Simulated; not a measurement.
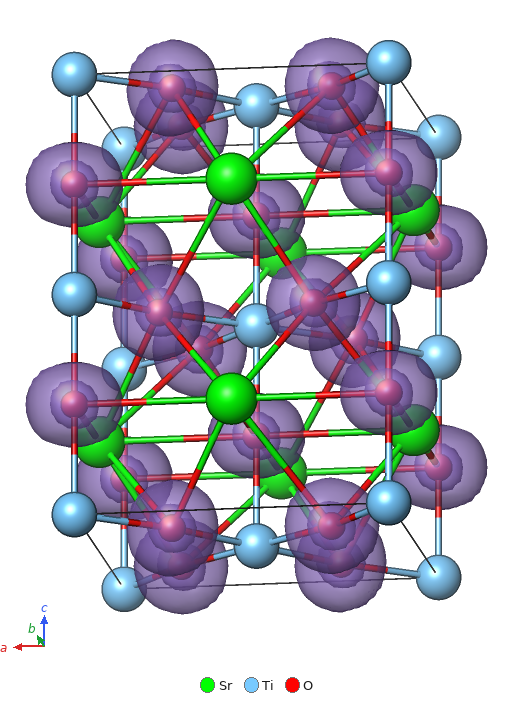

The picture shows: SrTiO3. Isosurface of the electron localisation function at 0.75 (purple), seen at an oblique angle. Only the valence region is drawn (cores and ρ < 0.01 e/Å³ removed). Sticks mark near contacts.

Space group I4/mcm; computed without spin polarisation.

The calculation used DFT PBEsol, scalar-relativistic, plane waves, PAW.

```yaml
crystal:
  lattice:
    - [5.48709, 0.00000, 0.00000]
    - [0.00000, 5.48709, 0.00000]
    - [0.00000, 0.00000, 7.80863]
  atoms:
    - { symbol: Sr, position: [0.00000, 0.50000, 0.25000] }
    - { symbol: Sr, position: [0.50000, 0.00000, 0.75000] }
    - { symbol: Sr, position: [0.50000, 0.00000, 0.25000] }
    - { symbol: Sr, position: [0.00000, 0.50000, 0.75000] }
    - { symbol: Ti, position: [0.00000, 0.00000, 0.00000] }
    - { symbol: Ti, position: [0.50000, 0.50000, 0.50000] }
    - { symbol: Ti, position: [0.00000, 0.00000, 0.50000] }
    - { symbol: Ti, position: [0.50000, 0.50000, 0.00000] }
    - { symbol: O, position: [0.00000, 0.00000, 0.25000] }
    - { symbol: O, position: [0.50000, 0.50000, 0.75000] }
    - { symbol: O, position: [0.00000, 0.00000, 0.75000] }
    - { symbol: O, position: [0.50000, 0.50000, 0.25000] }
    - { symbol: O, position: [0.22535, 0.72535, 0.00000] }
    - { symbol: O, position: [0.72535, 0.22535, 0.50000] }
    - { symbol: O, position: [0.27465, 0.22535, 0.00000] }
    - { symbol: O, position: [0.77465, 0.72535, 0.50000] }
    - { symbol: O, position: [0.77465, 0.27465, 0.00000] }
    - { symbol: O, position: [0.27465, 0.77465, 0.50000] }
    - { symbol: O, position: [0.22535, 0.27465, 0.50000] }
    - { symbol: O, position: [0.72535, 0.77465, 0.00000] }
```

### What do the ELF domains correspond to?

At this value the surface marks out twelve regions wrapped around O (the valence shell of each), counted in one cell of 20 atoms. Regions shared between cells count once.

Values along some short contacts:
Ti–O (1.95 Å): the ELF peaks at about 0.80 in the valence shell of O, 0.6 Å from its nucleus, and is about 0.20 at the midpoint: no localised pair shows between them. Sr–O (2.62 Å): the ELF peaks at about 0.80 in the valence shell of O, 0.7 Å from its nucleus, and drops to about 0.05 between the two atoms (a closed-shell, largely ionic contact).

### Does the calculation give a band gap?

It is gapped, with a Kohn–Sham gap of 2.0 eV on the k-point mesh (the band edges may lie off the mesh, which would make the gap smaller).

Time and hardware: a run of the PBEsol cell relaxation behind this (10 atoms in its input) took 3.8 min on 4 threads of AMD EPYC (Zen 3), with a peak memory of 0.7 GiB. Launch command: `dft run input.yaml --threads 4 --pin off --max-ram 10240MiB --backend cpu --events-out ev --progress --plain --runs-dir out`. The host was shared with other jobs. The program was a development build.
